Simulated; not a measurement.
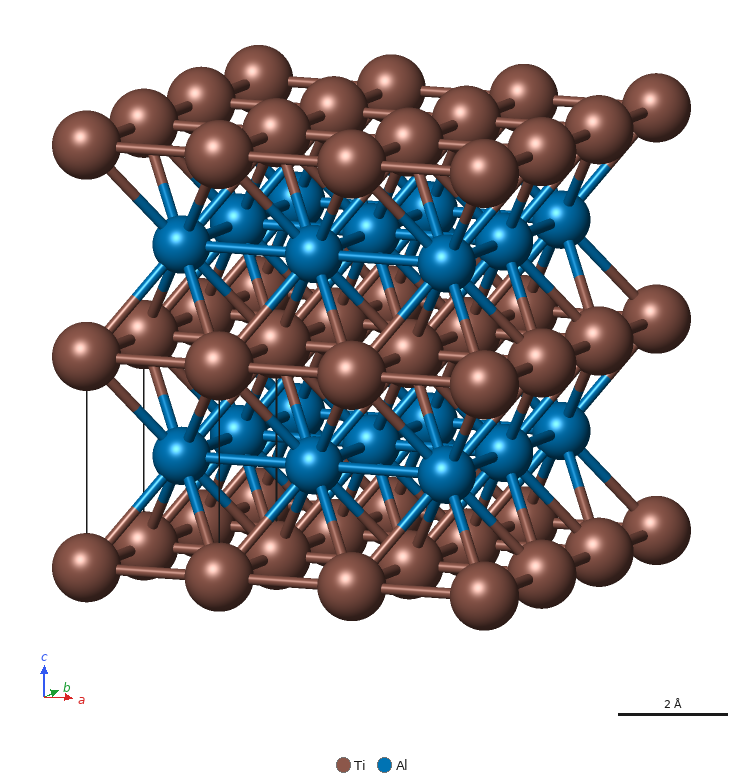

The structure as given in the input (ball-and-stick view of the cell of the calculation, repeated 3 × 3 × 2, seen slightly off an axis). An atom can appear more than once, as a periodic image. Near neighbours in the periodic cell (some may lie outside the picture): Ti has 8 Al at 2.72 Å and 4 Ti at 2.66 Å; Al has 4 Al at 2.66 Å and 8 Ti at 2.72 Å.

## Run report: TiAl, single-point calculation

TiAl (P4/mmm, 2 atoms in the cell), computed with DFT PBEsol, scalar-relativistic, plane waves, PAW, no spin polarisation.

The structure derives from an entry of the Crystallography Open Database. It belongs to a series of runs on one base structure; here: strain -0.050 along x and y, -0.025 along z, atoms carried along.

**The program's output**
```
Engine: dft, x86_64-unknown-linux-gnu
Pseudopotentials: kind: paw
Pseudopotential: Ti, paw, valence charge 12, recommended cutoff 420 eV (normal), Ti.paw
Pseudopotential: Al, paw, valence charge 3, recommended cutoff 420 eV (normal), Al.paw
Functional definition: PBEsol
  exchange = pbesol_x
  correlation = pbesol_c
Crystal: 2 atoms, lattice volume = 27.766 Å³
Basis set: ecut = 420 eV, 529 PW (Γ), exchange–correlation on 36×36×54 points (8 copies of the dense FFT grid, shifted against one another)
Bands: 12, of which v1, the nominal top of the filled ones, is band 8 counted from 1 (7 counted from 0)
Symmetry: 16 space group operations
Space group: P4/mmm (ITA 123), of the structure as read, at distance tolerance 3.0e-5 Å
k-points: 702 of 7744
Non-local potential: Ti, projectors of the file, l = 0: 3, l = 1: 2, l = 2: 3, l = 3: 1
Non-local potential: Al, projectors of the file, l = 0: 2, l = 1: 2, l = 2: 1
PAW form: soft (Blöchl's): semilocal exchange-correlation on the pseudo side does not see the compensation charge
PAW frozen core: Ti, regenerated for the run's functional, and the local potential with it (the file was generated under x = pbe(κ = 0.804, μ = 0.2195149727645171), c = pbe(β = 0.06672455060314922))
PAW frozen core: Al, regenerated for the run's functional, and the local potential with it (the file was generated under x = pbe(κ = 0.804, μ = 0.2195149727645171), c = pbe(β = 0.06672455060314922))
PAW one-centre angular grid: Ti, 590 points (default); XC on 64 Gauss nodes
PAW one-centre angular grid: Al, 110 points (default); XC on 64 Gauss nodes
Initial density: superposition of atomic densities (neutral atoms: chi_scale 0, normalization atom), corrected by the library's trained network
Initial wavefunctions: pseudopotential atomic-orbital guess
Functional: x = pbesol(κ = 0.804, μ = 0.12345679012345678), c = pbesol(β = 0.046)
SCF iter   1: F=—  HF=-2999.065463 eV  |F-HF|=—  |Δ(HF+E_count)|=         —  Δρ=6.01e-3  dr2=1.14e-2  ethr=1.77e-3  ⟨swp⟩=4.9  Hψ=41892  notcnv=0
preconditioner: auto → none  [metal: Δε(μ)=0.003 eV  Ē_g=6.019 eV  σ=0.150 eV  W_gap=0.01  n_scr=6 (ndim 8)  ℏωp=18.6 eV  f_vac=0.000  D(μ)=1.66/eV (n_scr^D=16)  sad-step TF]
SCF iter   2: F=—  HF=-2999.063246 eV  |F-HF|=—  |Δ(HF+E_count)|=   2.22e-3  Δρ=3.40e-3  dr2=6.08e-3  ethr=7.61e-5  ⟨swp⟩=1.0  Hψ=14040  notcnv=0
SCF iter   3: F=—  HF=-2999.061855 eV  |F-HF|=—  |Δ(HF+E_count)|=   1.39e-3  Δρ=5.74e-4  dr2=1.01e-4  ethr=4.05e-5  ⟨swp⟩=2.3  Hψ=10424  notcnv=0
SCF iter   4: F=—  HF=-2999.061825 eV  |F-HF|=—  |Δ(HF+E_count)|=   3.01e-5  Δρ=1.20e-4  dr2=5.00e-6  ethr=6.73e-7  ⟨swp⟩=2.0  Hψ=10793  notcnv=0
SCF iter   5: F=—  HF=-2999.061792 eV  |F-HF|=—  |Δ(HF+E_count)|=   3.32e-5  Δρ=2.12e-5  dr2=9.86e-8  ethr=3.33e-8  ⟨swp⟩=1.9  Hψ=9920  notcnv=0
SCF iter   6: F=-2999.061792 eV  HF=-2999.061792 eV  |F-HF|=5.94e-10  |Δ(HF+E_count)|=   1.47e-8  Δρ=2.50e-6  dr2=1.21e-9  ethr=6.58e-10  ⟨swp⟩=5.3  Hψ=40289  notcnv=0
the search or the solves at the SCF's close seem to have found levels that the self-consistency loop had missed (the run counts 1). By its estimate they hold under 1e-12 electrons; where the run keeps them, the occupations were computed again with them
SCF 1 converged in 6 iterations: F = -2999.061792 eV  dr2 = 1.21e-9
  greatest PAW one-centre occupation: 0.999 electrons in one spin orbital (limit 2), on the Ti atom at site 0 (counted from 0), in its partial waves of l = 0
```

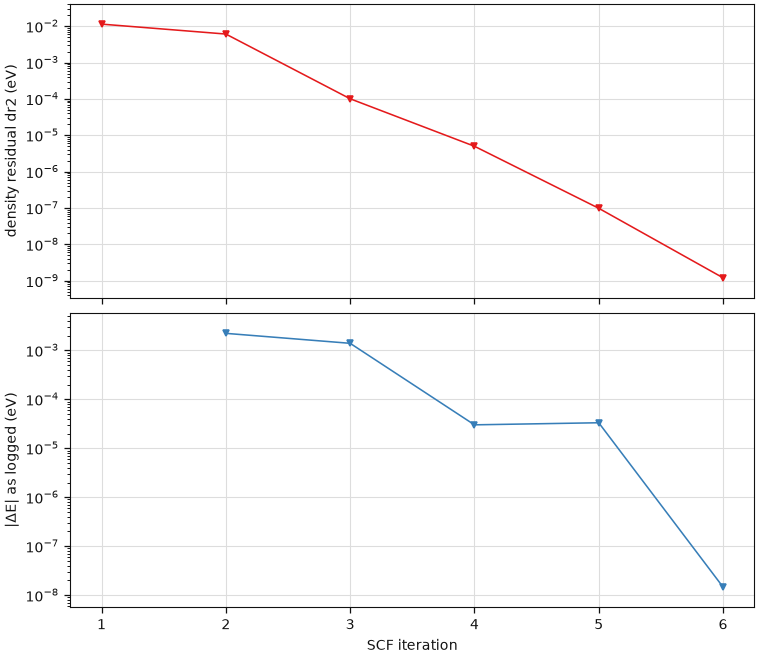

Convergence of the self-consistent field: density residual dr2 and size of the energy change against the SCF iteration. The residual falls at every step.

```
SCF converged after 6 iterations
Free energy (F): -2999.061792 eV
Harris-Foulkes:  -2999.061792 eV  (|F-HF|=5.94e-10)
Internal energy: -2999.042639 eV  (E = F + TS)
E sigma→0 (E₀):  -2999.052215 eV
Entropy (-TS):   -0.019153 eV (-9.577 meV/atom)
Fermi energy:    13.048147 eV
--- Per-component energies (eV) ---
  E_band       = -131.138767
  E_kinetic    = 303.402295
  E_local      = -1010.411643  (includes V_loc(G=0)·N_el)
  E_nonlocal   = 21.543974
  E_hartree    = 442.646147
  E_xc         = -139.172400
  E_vxc        = -154.658050  (∫ρ·V_xc dr)
  E_paw        = -1478.898556  (= ΣΔE_a)
  E_vpaw       = -176.306762  (= ΣTr[D̂ρ^β])
  E_aug_tail   = 0.000109  (compensation charges beyond the density's cutoff)
  E_ewald      = -1138.311088
  E_core_change = 0.158523  (= ΣΔE_core)
  E_smearing   = -0.019153  (= −TS)
  E_closure    = -0.000000  (closes the sum)
  Σ components = -2999.061792   (vs F -2999.061792, Δ=0.00e0)
--- Forces (eV/Å), atoms counted from 1 ---
  atom   1  Ti    -0.00000000     0.00000000     0.00000000
  atom   2  Al     0.00000000    -0.00000000     0.00000000
  max |Σ_I F_I| component: 3.45e-31 eV/Å
--- Stress (GPa, compression-positive) ---
       20.496317       0.000000       0.000000
        0.000000      20.496317      -0.000000
        0.000000      -0.000000      17.978492
  P = ⅓ Tr σ = 19.6570 GPa (196.570 kbar)
--- Band table (eV; the first three rows and the last of 702) ---
  k-point 0: bands = ["-42.9657", "-19.4996", "-18.8751", "-18.8751", "3.2782", "10.7775", "11.9606", "12.6042", "15.7165", "15.7165", "17.1423", "20.1206"]
  k-point 1: bands = ["-42.9657", "-19.5009", "-18.8751", "-18.8751", "3.3185", "10.6238", "11.9673", "12.6781", "15.7013", "15.7013", "17.1429", "20.2223"]
  k-point 2: bands = ["-42.9656", "-19.5044", "-18.8750", "-18.8750", "3.4379", "10.2307", "11.9863", "12.8448", "15.6585", "15.6585", "17.1444", "20.5084"]
  k-point 701: bands = ["-42.7292", "-19.5890", "-19.5890", "-19.3034", "9.9720", "10.4947", "10.4947", "15.5971", "15.7647", "15.8840", "18.0339", "18.0339"]
```

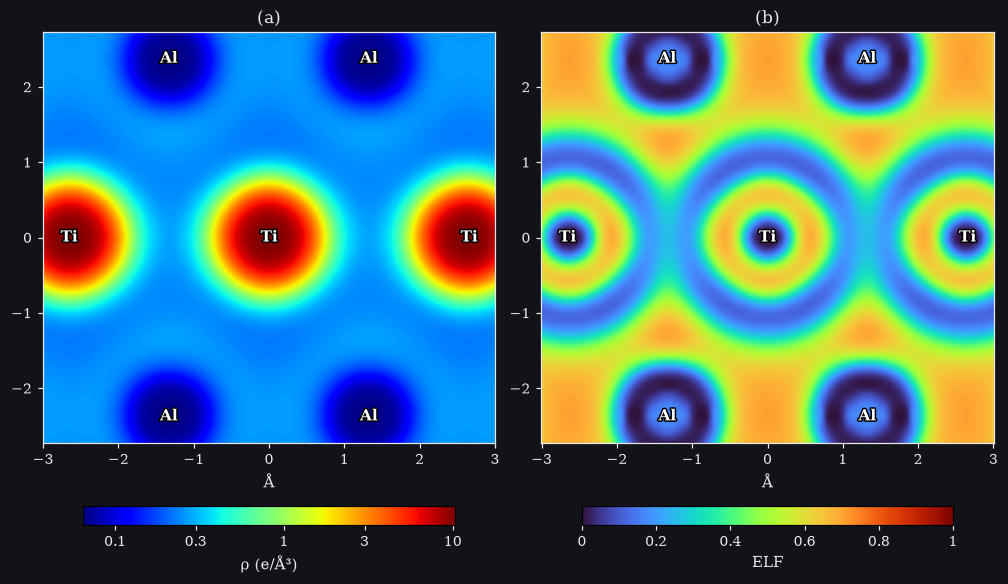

(a) valence pseudo-density; (b) electron localisation function on the (011̄) plane of the conventional cell. Atoms in the plane: Ti and Al. Al–Al (2.66 Å): ρ at the midpoint is about 0.27 e/Å³; the ELF peaks at about 0.70 between the atoms. Ti–Ti (2.66 Å): ρ at the midpoint is about 0.28 e/Å³; the ELF is about 0.25 at the midpoint; no localised pair between them. Ti–Al (2.72 Å): the density is about 0.24 e/Å³ at the midpoint; the ELF is about 0.35 at the midpoint, as expected for nearly free electrons, as in a simple metal. Away from the nuclei the density in this plane falls to 0.23 e/Å³ at its lowest. The strong features right at Ti lie inside the PAW spheres (semicore, d or f shells) and say nothing about bonding. The fields are those of the smooth PAW valence density.

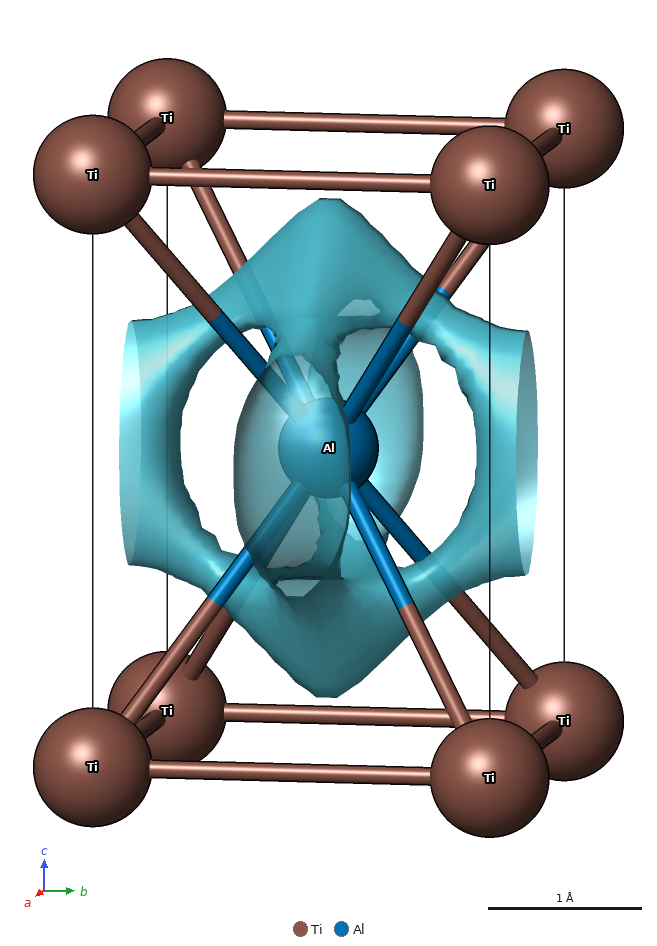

Isosurface of the electron localisation function at 0.65 (cyan), seen slightly off an axis. Only the valence region is drawn (cores and ρ < 0.01 e/Å³ removed). Sticks mark near contacts. The outline is the cell set on symmetry axes. Along the contacts the grid gives the following. Al–Al (2.66 Å): the ELF peaks at about 0.70 between the atoms. Ti–Ti (2.66 Å): the ELF is about 0.25 at the midpoint (no shared electron pair).

The run was set up as follows.

**Input file**
```yaml
crystal:
  lattice:
    - [2.6554006685, 0.0, 0.0]
    - [0.0, 2.6554006685, 0.0]
    - [0.0, 0.0, 3.9377719631]
  atoms:
    - { symbol: Ti, position: [0.0, 0.0, 0.0] }
    - { symbol: Al, position: [0.5, 0.5, 0.5] }
basis:
  ecutwfc: 420
kpoints:
  mp_grid: { grid: [22, 22, 16] }
hamiltonian:
  xc: pbesol
scf:
  occupations: { method: gaussian, width: 0.15 }
output:
  forces: true
  stress: true
  eigenvalues: true
  write_density: true
  write_potential: true
  elf: true
  volumetric_format: npy
```

Command:
```bash
dft run input.yaml --threads 2 --pin off --max-ram 5120MiB --backend cpu --events-out ev --progress --plain --runs-dir out
```

**Key numbers**

| quantity | value |
| --- | --- |
| outcome | converged |
| space group (tolerance 0.01 Å) | P4/mmm (123) |
| electrons treated | 15 |
| free energy | −2999.0618 eV |
| Fermi energy | 13.048 eV |
| gap on the k-point mesh | none (metallic) |
| pressure | 19.66 GPa |
| largest force (length of the vector) | under 0.001 eV/Å |
| hardware | 2 threads of Intel Xeon @ 2.50GHz (Skylake/Cascade Lake), 192 GiB of memory available, shared host |
| wall time | 11 s (CPU time 21 s) |
| peak memory | 0.56 GiB |

The cell is under a pressure of 19.7 GPa at this level, so it is not at its volume of zero pressure.
